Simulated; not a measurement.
**TiNi$_{15}$O$_{16}$ (cell with a defect): density, localisation and related maps**

```
Ti Ni O
1.0
    -4.21633   -4.21633    4.21633
     4.21633   -4.21633   -4.21633
     4.21633    4.21633    4.21633
Ti Ni O
1 15 16
Direct
  0.25000 0.50000 0.25000
  0.99710 0.50000 0.50290
  0.50290 0.24710 0.25000
  0.25000 0.24710 0.50290
  0.99710 0.24710 0.74421
  0.75000 0.50000 0.75000
  0.50290 0.50000 0.99710
  0.99710 0.75290 0.25000
  0.75000 0.00000 0.25000
  0.50290 0.00579 0.50290
  0.25000 0.00000 0.75000
  0.99710 0.99421 0.99710
  0.74421 0.24710 0.99710
  0.75579 0.75290 0.50290
  0.50290 0.75290 0.75579
  0.25000 0.75290 0.99710
  0.25000 0.73826 0.48826
  0.00000 0.75000 0.75000
  0.48826 0.50000 0.48826
  0.25000 0.50000 0.75000
  0.01174 0.50000 0.01174
  0.75000 0.75000 0.00000
  0.48826 0.73826 0.25000
  0.00000 0.00000 0.50000
  0.75000 0.25000 0.50000
  0.50000 0.25000 0.75000
  0.25000 0.26174 0.01174
  0.01174 0.26174 0.25000
  0.75000 0.50000 0.25000
  0.75000 0.00000 0.75000
  0.50000 0.00000 0.00000
  0.25000 0.00000 0.25000
```

The SCF solution may not be the lowest one; the program warned that another magnetic order may lie lower; spin-polarised.

Theory: DFT PBE, scalar-relativistic, plane waves, PAW.

The density is the valence pseudo-density of a PAW calculation; it isn't the true density close to the nuclei.

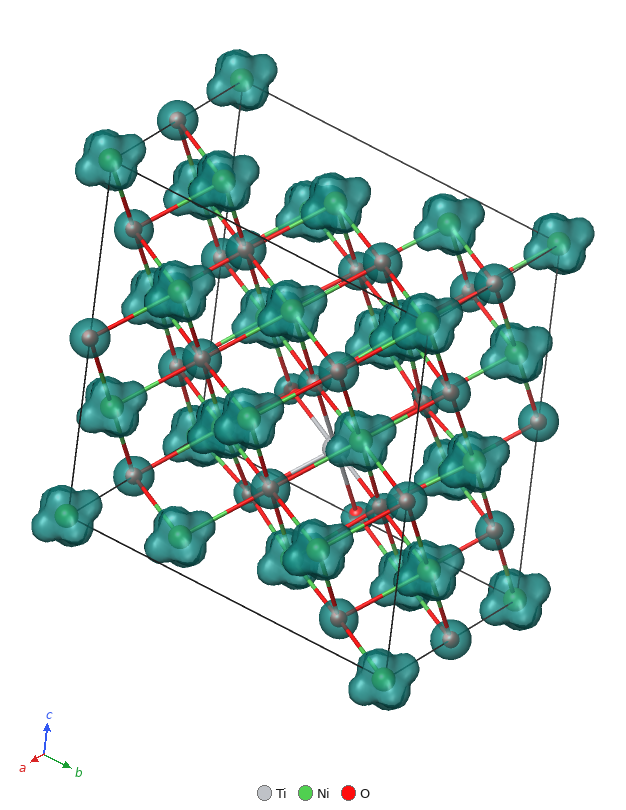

Figure 1. Isosurfaces of the spin density (up minus down) at +0.3 (teal) and −0.3 e/Å³ (pink), seen slightly off an axis. Sticks mark near contacts.

Where is the spin, and how is it ordered?

The spin density sits on Ni: +1.5 μB (×15) in one cell of 32 atoms, with smaller moments on other sites: Ti (up to +0.09 μB) and O (up to +0.33 μB): parallel moments (a ferromagnetic arrangement) in this solution. The cell of the calculation (32 atoms) carries 27.9 μB of net spin moment. Only one sign reaches the isovalue.

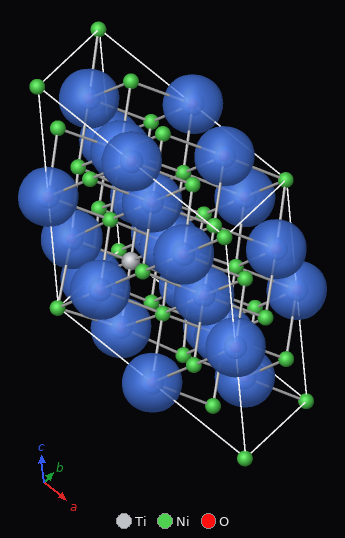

Figure 2. Isosurface of the electron localisation function at 0.65 (blue), seen slightly off an axis. Only the valence region is drawn (cores and ρ < 0.01 e/Å³ removed). Sticks mark near contacts.

Identify the bonds, lone pairs and shells in this picture.

The ELF exceeds this value in 16 regions wrapped around O (the valence shell of each), counted in one cell of 32 atoms. Any copies at cell faces, edges or corners count once. Profiles from the grid: Ti–O (2.01 Å): the ELF peaks at about 0.85 in the valence shell of O, 0.6 Å from its nucleus, and is about 0.20 at the midpoint; no shared electron pair shows on this line. Ni–O (2.08 Å): the ELF peaks at about 0.80 in the valence shell of O, 0.6 Å from its nucleus, and is about 0.15 at the midpoint: no localised pair shows between them.

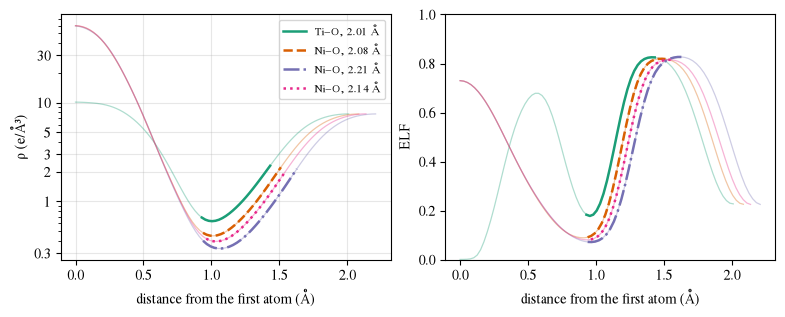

Figure 3. Valence pseudo-density and electron localisation function along straight lines between neighbouring atoms. Thin, pale parts lie inside the atomic spheres.

What can be read from the curves?

Ti–O (2.01 Å): the density is about 0.63 e/Å³ at the midpoint; the ELF peaks at about 0.85 in the valence shell of O, 0.6 Å from its nucleus, and is about 0.20 at the midpoint; no shared electron pair shows on this line.
Ni–O (2.08 Å): ρ is about 0.45 e/Å³ halfway; the ELF peaks at about 0.80 in the valence shell of O, 0.6 Å from its nucleus, and is about 0.15 at the midpoint; no shared electron pair shows on this line.
Ni–O (2.21 Å): ρ at the midpoint is about 0.34 e/Å³; the ELF peaks at about 0.85 in the valence shell of O, 0.6 Å from its nucleus, and is about 0.10 at the midpoint: no localised pair shows between them.
Ni–O (2.14 Å): ρ is about 0.4 e/Å³ halfway; the ELF peaks at about 0.80 in the valence shell of O, 0.6 Å from its nucleus, and is about 0.15 at the midpoint (no localised pair shows between them).

The PBE relaxation behind this (32 atoms in its input) took 5.2 min on 4 threads of Intel Xeon Platinum 8259CL (Skylake/Cascade Lake), with a peak memory of 2.5 GiB. Launch command: `dft run input.yaml --threads 4 --pin off --max-ram 10240MiB --backend cpu --events-out ev --progress --plain --runs-dir out`. The host was shared, and the program was a development build.
